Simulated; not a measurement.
CdI2: several calculations on one system

Part 1: Relaxation

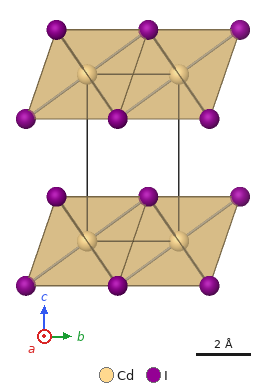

A crystal of CdI₂ (set up in P-3m1), before the relaxation. A polyhedral model of the cell of the calculation, seen along the a axis.

Case: relaxed at 10 GPa.

All numbers below come from DFT r2SCAN, scalar-relativistic, plane waves, PAW.

Input file:
```yaml
crystal:
  lattice:
    - [3.9972708227, 0.0, 0.0]
    - [-1.9986354114, 3.4617380782, 0.0]
    - [0.0, 0.0, 6.294585534]
  atoms:
    - { symbol: Cd, position: [0.0, 0.0, 0.0] }
    - { symbol: I, position: [0.3333333333, 0.6666666667, 0.2668900398] }
    - { symbol: I, position: [0.6666666667, 0.3333333333, 0.7331099602] }
basis:
  ecutwfc: 500
kpoints:
  mp_grid: { grid: [9, 9, 4] }
hamiltonian:
  xc: r2scan
scf:
  occupations: { method: gaussian, width: 0.02 }
output:
  forces: true
  stress: true
  eigenvalues: true
relax:
  adjacent_minimum: "off"
  f_tol: 0.008
  max_steps: 50
  cell: { stress_tol: 0.08, p_target: 10.0 }
```

> Predict the outcome.

The energy rises by 7.3 meV per atom in 3 accepted moves (5 points after the start). With the target pressure of 10 GPa, the enthalpy E + pV changes by −8.9 meV per atom. Largest force component: 0.51 eV/Å at the start, 0.0068 eV/Å at the end. Pressure: 10.56 GPa at the start and 9.97 GPa at the end. The line search rejected the trial step at point 1 of the run, counted from 0. The SCF was repeated once at an unchanged geometry on a basis and grid sized afresh for the cell, which shifted the energy by 0.1 meV per atom at most. The largest moves relative to the cell, 0.054 Å, are those of I2 and I3. I2 goes along +c. Cd stays in place. The drawn cell changes as follows: a = b 3.997 → 3.982 Å (−0.4 %), c 6.295 → 6.286 Å (−0.1 %); the volume changes by −0.9 %. Some distances before and after: Cd1–I2 2.855 → 2.878 Å. The space group stays P-3m1 (No. 164). The run took about 3 core-minutes on a shared host.

The end point in the same view:

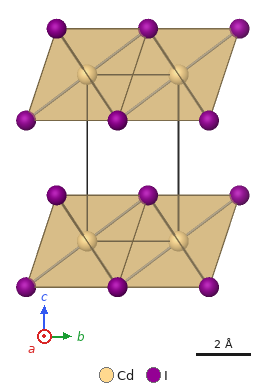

Part 2: Relaxation

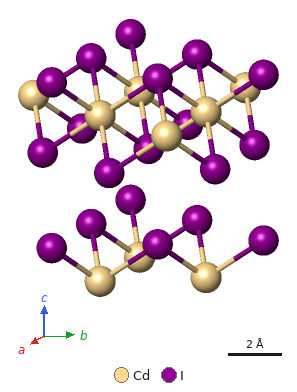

This is the input geometry for a relaxation of a crystal of CdI$_{2}$ (set up in P-3m1). A ball-and-stick model of the atoms within 5.8 Å of the atom that moves most (axes of the cell of the calculation), seen slightly off an axis.

Case: relaxed at 5 GPa.

Method: DFT r2SCAN, scalar-relativistic, plane waves, PAW.

The input:
```yaml
crystal:
  lattice:
    - [4.0919644877, 0.0, 0.0]
    - [-2.0459822439, 3.5437451978, 0.0]
    - [0.0, 0.0, 6.5278583853]
  atoms:
    - { symbol: Cd, position: [0.0, 0.0, 0.0] }
    - { symbol: I, position: [0.3333333333, 0.6666666667, 0.2567242432] }
    - { symbol: I, position: [0.6666666667, 0.3333333333, 0.7432757568] }
basis:
  ecutwfc: 500
kpoints:
  mp_grid: { grid: [6, 6, 4] }
hamiltonian:
  xc: r2scan
scf:
  occupations: { method: gaussian, width: 0.02 }
output:
  forces: true
  stress: true
  eigenvalues: true
relax:
  adjacent_minimum: "off"
  f_tol: 0.008
  max_steps: 50
  cell: { stress_tol: 0.08, p_target: 5.0 }
```

What does the optimiser find from here?

Answer. Over 4 accepted moves (6 points after the start) the energy falls by 22.9 meV per cell of the calculation. With the target pressure of 5 GPa, the enthalpy E + pV changes by −32.4 meV per cell of the calculation. The largest force component goes from 0.51 to 0.0033 eV/Å. The pressure goes from 6.22 to 4.99 GPa. The line search rejected the trial step at point 1 of the run, counted from 0. At 1 point the geometry stayed and the basis and grid were re-selected for the new cell (energy shift of 0.1 meV per cell of the calculation at most each time). The largest moves relative to the cell, 0.066 Å, are those of I2 and I3. I3 goes along −c. Cd stays in place. The volume changes by −0.3 %, with a = b 4.092 → 4.105 Å (+0.3 %), c 6.528 → 6.465 Å (−1.0 %). Near-neighbour distances that change, for instance: Cd1–I2 2.897 → 2.932 Å. The space group stays P-3m1 (No. 164). The run took of the order of 2.3 core-minutes on a shared host.

After the run, drawn alike:

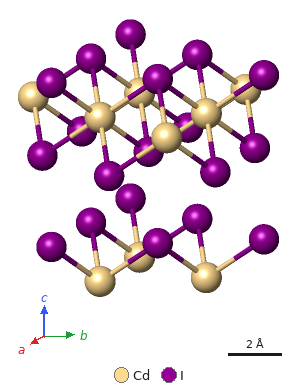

Part 3: A change

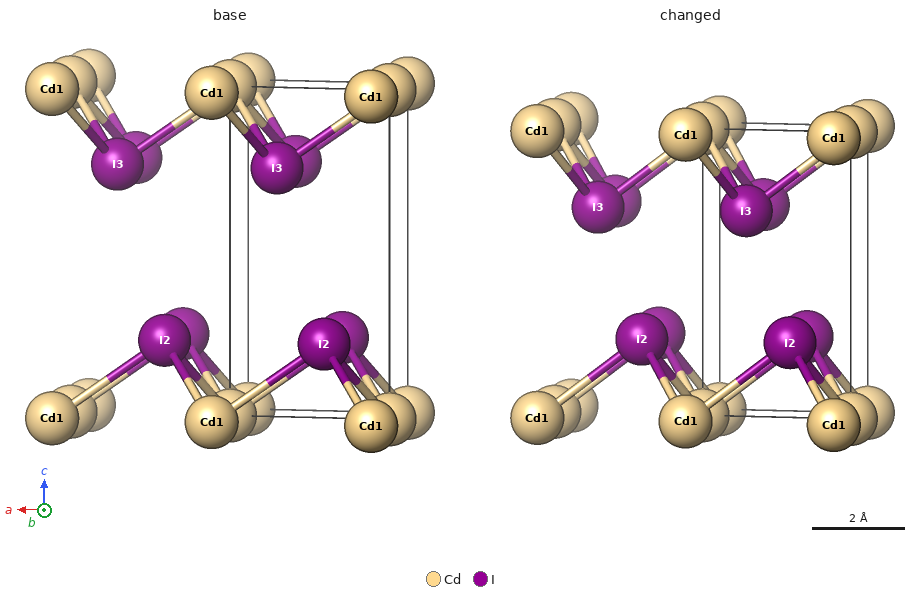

Left: solid CdI$_{2}$ (set up in P-3m1). Right: the same structure after one change, at the same scale. A ball-and-stick model of the cell of the calculation, repeated 2 × 2 × 1 with one cell outlined, seen from a free direction.

Theory: DFT r2SCAN, scalar-relativistic, plane waves, PAW. Settings: plane-wave cutoff 500 eV; occupations gaussian; smearing width 0.02 eV; no spin polarisation. The k-mesh is chosen for each cell (6×6×4, 9×9×4).

The crystal is put under a hydrostatic pressure of 10 GPa. Cell and atoms are relaxed at that pressure.

Question: What does the change do?

Answer: It costs 198 meV per atom. (The two runs use different k-meshes.) The pressure goes from 0.0 to 10.0 GPa. The volume changes by −24.8 %, with a = b 4.286 → 3.982 Å (−7.1 %), c 7.219 → 6.286 Å (−12.9 %). The largest moves relative to the cell, 0.24 Å, are those of I2 and I3. I2 goes along +c. Cd stays in place. Among the bonded contacts that change: Cd–I 3.012 → 2.878 Å. The space group stays P-3m1 (No. 164).

Part 4: Series

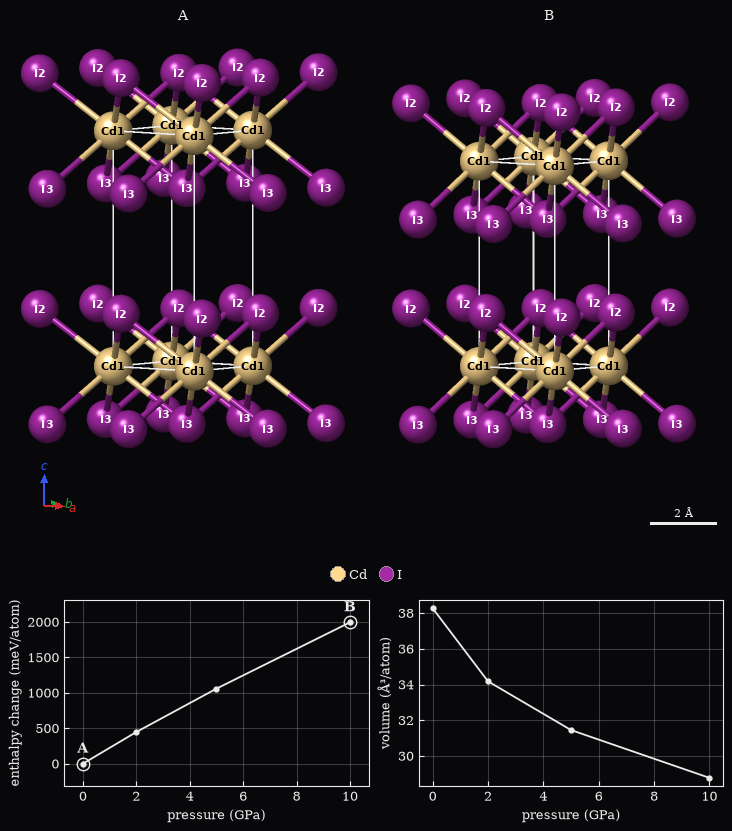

Members of a series of calculations on solid CdI$_{2}$ (set up in P-3m1), marked on the first curve. Style: ball-and-stick. Shown: the cell of the calculation, from a free direction.

Method: DFT r2SCAN, scalar-relativistic, plane waves, PAW. Set-up: plane-wave cutoff 500 eV; occupations gaussian; smearing width 0.02 eV; no spin polarisation. The k-mesh is chosen for each cell (6×6×4, 9×9×4).

### Describe the series.

The structure is relaxed at several pressures. A (pressure 0.0 GPa): enthalpy change 0.0 meV/atom, volume 38.27 Å³ per atom. B (pressure 10.0 GPa): enthalpy change 1994 meV/atom, volume 28.77 Å³ per atom. The rest compares A with B. The drawn cell changes as follows: a = b 4.286 → 3.982 Å (−7.1 %), c 7.219 → 6.286 Å (−12.9 %); the volume changes by −24.8 %. Some distances before and after: Cd–I 3.012 → 2.878 Å.
